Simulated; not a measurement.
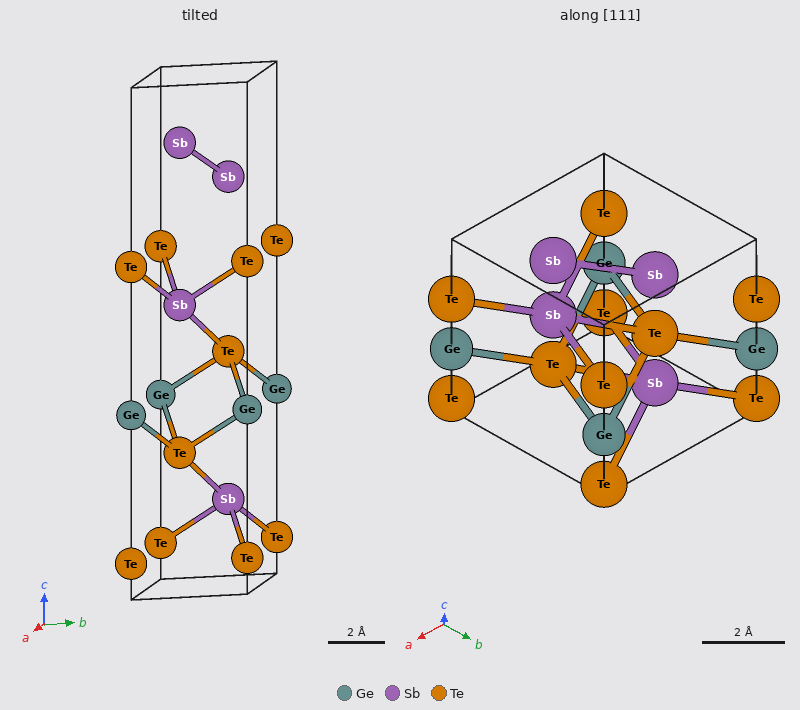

Ball-and-stick representation of a periodic structure, projected slightly off an axis and along [111]. The parallelepiped is the conventional unit cell.

What structure is drawn here?

The structure is one of GeSb$_{4}$Te$_{4}$. The structure has P3m1 (No. 156) symmetry and a primitive hexagonal lattice. Counting shared atoms by their share gives 1 Ge, 4 Sb, 4 Te, or 9 atoms. The numbers of neighbours within bonding distance are Ge 6, Sb 3 to 6 (mean 4.5) and Te 3 to 6 (mean 4.5).

The cell started as a structure listed in the Materials Project. The crystal was then opened or pressed together across a cut. The program was used for an electronic-structure calculation on it.

The PBE single point behind this (9 atoms in its input) took 11 s (wall time) on 2 threads of AMD EPYC 9R45 (Zen 5), with a peak memory of 0.9 GiB. The host was shared with other jobs. The program was a development build.
